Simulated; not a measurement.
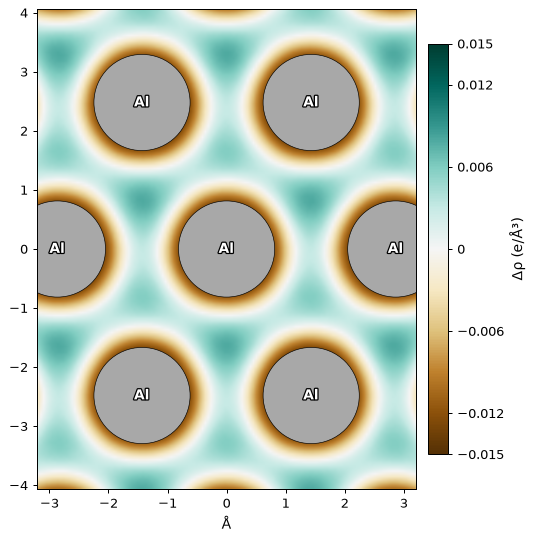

Al. Difference of the valence pseudo-densities of two functionals at the same geometry, on the (001) plane of the calculation cell: r2SCAN less LDA.

Space group P6₃/mmc; a cell that goes back to a database of computed crystals (as listed there, or changed since), not necessarily the ambient phase.

Both computed with an electronic-structure code (plane waves, PAW), on the same k-point mesh. Grey discs cover the atomic cores.

```cif
data_structure
_symmetry_space_group_name_H-M 'P 1'
_symmetry_Int_Tables_number 1
_cell_length_a 2.8643
_cell_length_b 2.8643
_cell_length_c 9.3069
_cell_angle_alpha 90.000
_cell_angle_beta 90.000
_cell_angle_gamma 120.000
_cell_volume 66.12
loop_
_atom_site_label
_atom_site_type_symbol
_atom_site_fract_x
_atom_site_fract_y
_atom_site_fract_z
_atom_site_occupancy
Al1 Al 0.66667 0.33333 0.75000 1
Al2 Al 0.00000 0.00000 0.50000 1
Al3 Al 0.33333 0.66667 0.25000 1
Al4 Al 0.00000 0.00000 0.00000 1
```

### Where does the change of functional move the electrons?

Against LDA, r2SCAN gives less density around Al (−0.006 e/Å³ on average at 1.0 Å from the nucleus) and more density in the space between the atoms (+0.005 e/Å³ on average).

Wall time of the runs with 4 atoms in the input: LDA single point, 1.6 s; r2SCAN single point, 3.4 s. They ran on 2 threads of Arm Neoverse V1. Each time covers all that its run computed. The hosts were shared, so the times are rough. The program was a development build.
